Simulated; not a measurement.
System: BaTl$_{3}$.

Space group P6_3/mmc. Spin-orbit coupling, left out here, splits and shifts the levels of such heavy elements, by tenths of an eV up to several eV. The cell comes from a database of computed structures, not from a measurement.

```
CELL_PARAMETERS angstrom
7.82220 0.00000 0.00000
-3.91110 6.77423 0.00000
0.00000 0.00000 5.08394
ATOMIC_POSITIONS crystal
Ba 0.33333 0.66667 0.75000
Ba 0.66667 0.33333 0.25000
Tl 0.14688 0.29376 0.25000
Tl 0.70624 0.85312 0.25000
Tl 0.14688 0.85312 0.25000
Tl 0.85312 0.70624 0.75000
Tl 0.29376 0.14688 0.75000
Tl 0.85312 0.14688 0.75000
```

Method: DFT PBE, scalar-relativistic, plane waves, PAW.

### What makes up the frontier states of this crystal?

The calculation finds no gap at the Fermi level. The states at the Fermi level: Tl 6p (90 %) and Tl 6s (10 %) by Löwdin projection on a minimal orbital set; in space Tl about 75 % and Ba about 25 %. The two measures disagree here: the projection uses a minimal set of atomic orbitals, while the spatial cells share out diffuse density by volume.

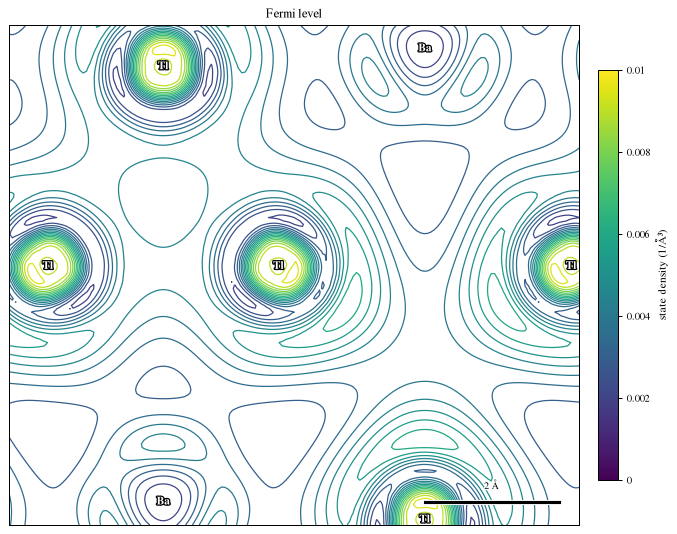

Computed densities of these states (window −0.25 to +0.25 eV about the Fermi level) on the (001) plane of the conventional cell.

The plotted fields are those of the smooth pseudo-waves, so they aren't physical inside the PAW spheres.

Cost of the run: 49 s on 2 threads of Arm Neoverse N1, with other jobs on the host, peak memory 0.77 GiB.
